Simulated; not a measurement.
# ZrSeS: what the fields show

```yaml
crystal:
  lattice:
    - [3.75002, 0.00000, 0.00000]
    - [-1.87501, 3.24762, 0.00000]
    - [0.00000, 0.00000, 6.23482]
  atoms:
    - { symbol: Zr, position: [0.00000, 0.00000, 0.01251] }
    - { symbol: Se, position: [0.66667, 0.33333, 0.75338] }
    - { symbol: S, position: [0.33333, 0.66667, 0.23411] }
```

Space group P3m1; a cell that goes back to a database of computed crystals (as listed there, or changed since), not necessarily the ambient phase; computed pressure about −2 GPa in this cell.

Level of theory: Kohn-Sham DFT of a periodic cell, PBEsol, built-in PAW.

In a PAW calculation such maps are meaningful between the atoms, not at the nuclei.

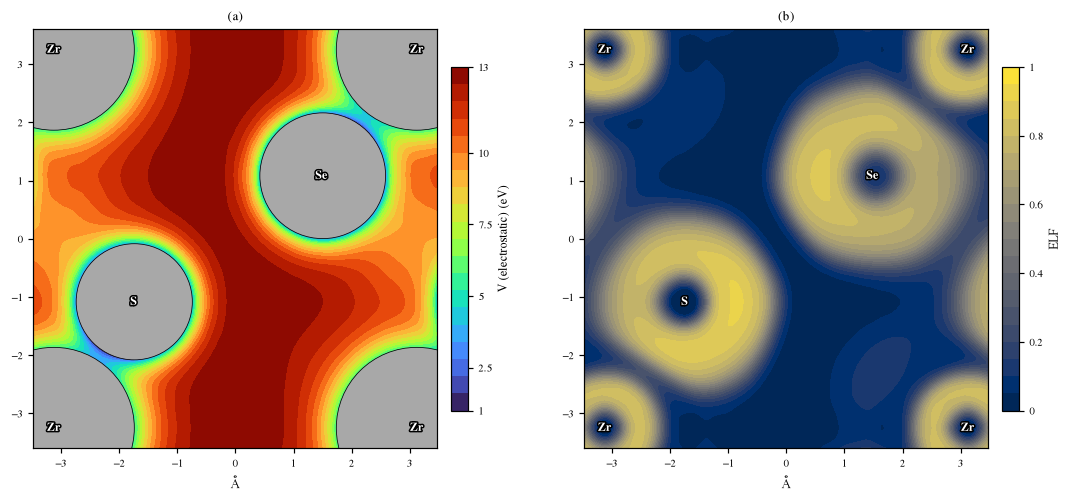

Figure 1. (a) electrostatic potential energy of an electron; (b) ELF on the (110) plane of the conventional cell. Grey discs cover the atomic cores in the potential map.

### Describe what can be read from this map.

- Atoms in the plane: Zr, Se and S.
- Zr–S (2.57 Å): the ELF peaks at about 0.85 in the valence shell of S, 0.8 Å from its nucleus, and is about 0.40 at the midpoint.
- Zr–Se (2.70 Å): the ELF is about 0.45 at the midpoint.
- The features right at Zr lie inside the PAW spheres, where the map follows smoothed inner orbitals and isn't to be read closely.
- Outside the cores the potential energy rises away from the atoms and is highest about 2.6 Å from the nearest atoms; its zero is arbitrary.

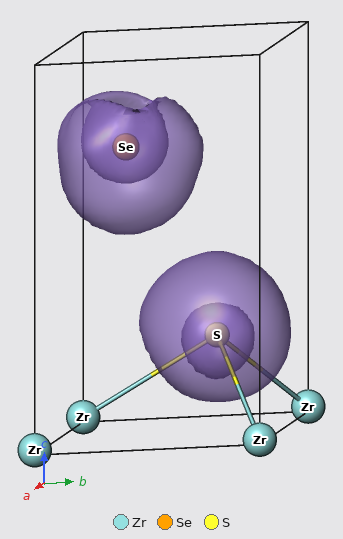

Figure 2. Isosurface of the ELF at 0.75 (purple), seen slightly off an axis. Core shells and regions of very low density are left out. Sticks mark near contacts.

### Identify the bonds, lone pairs and shells in this picture.

At this value the surface marks out one region wrapped around S (its valence shell) and one region wrapped around Se (its valence shell), counted in one cell of 3 atoms. Any copies at cell faces, edges or corners count once.

### Does the calculation make it a metal, or give it a gap?

It is gapped, with a Kohn–Sham gap of 0.65 eV at the computed k-points (the band edges may lie off the mesh, which would make the gap smaller).

Time and hardware: a run of the PBEsol band structure behind this (3 atoms in its input) took 18 s of wall time on one thread of Intel Xeon at 2.3 GHz, with a peak memory of 0.48 GiB. Launch command: `dft run input.yaml --threads 1 --pin off --max-ram 3584MiB --backend cpu --events-out ev --progress --plain --runs-dir out`. The host was shared, so the time is rough. The program was a development build.
